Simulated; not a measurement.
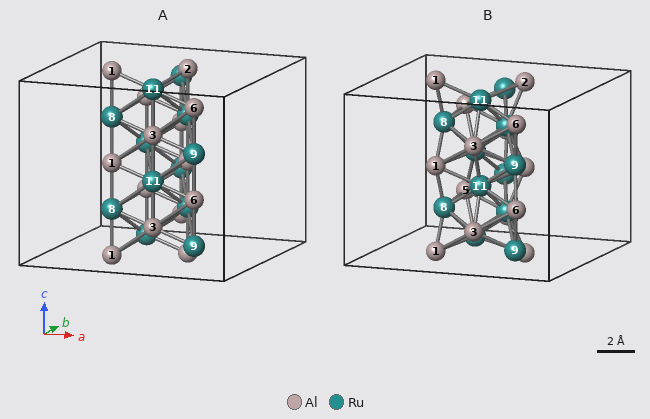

Two geometries of a wire of composition AlRu, drawn at one scale. One is the start of a relaxation, the other its converged end. Style: ball-and-stick. Shown: the 2 repeat of the cell, with the vacuum cut short, slightly off an axis.

These are results of DFT PBEsol, scalar-relativistic, plane waves, PAW, not measurements. Settings: plane-wave cutoff 420 eV; k-point mesh 1 × 1 × 11; occupations gaussian; smearing width 0.05 eV; no spin polarisation; cell relaxed at fixed a, b, alpha, beta, gamma; force threshold 0.02 eV/Å; at most 45 steps.

### Which of the two is the end point?

Structure B is the relaxed one. Case: wire along [1 1 1], 12 atoms a period. The largest moves relative to the centre of the atoms, 0.70 Å, are those of Al atoms. By element the largest moves are Al 0.70 Å, Ru 0.49 Å. Along the periodic axis the drawn cell goes c 10.311 → 9.567 Å (−7.2 %). Some distances before and after: Ru–Ru 2.976 → 2.405 Å, Ru–Ru 2.976 → 2.428 Å, Ru–Ru 2.976 → 2.490 Å, Al–Ru 2.578 → 2.902 Å. Bond angles that change, for instance: Ru–Al–Ru 180.0° → 132.7°, Ru–Al–Ru 180.0° → 138.6°, Al–Ru–Al 70.5° → 108.0°. Over 14 accepted moves (17 points after the start) the energy falls by 1.891 eV per cell of the calculation. Largest force component: 2.1 eV/Å at the start, 0.018 eV/Å at the end. The line search rejected the trial steps at points 6, 11 of the run, counted from 0. At 1 point the geometry stayed and the basis and grid were re-selected for the new cell (energy shift of 3.5 meV per cell of the calculation at most each time). The run took 5.7 min on 4 threads of Arm Neoverse V1, on a shared host, peak memory 1.8 GiB.

Limits of the set-up: the k-point mesh may be coarse for a cell with partly filled bands.
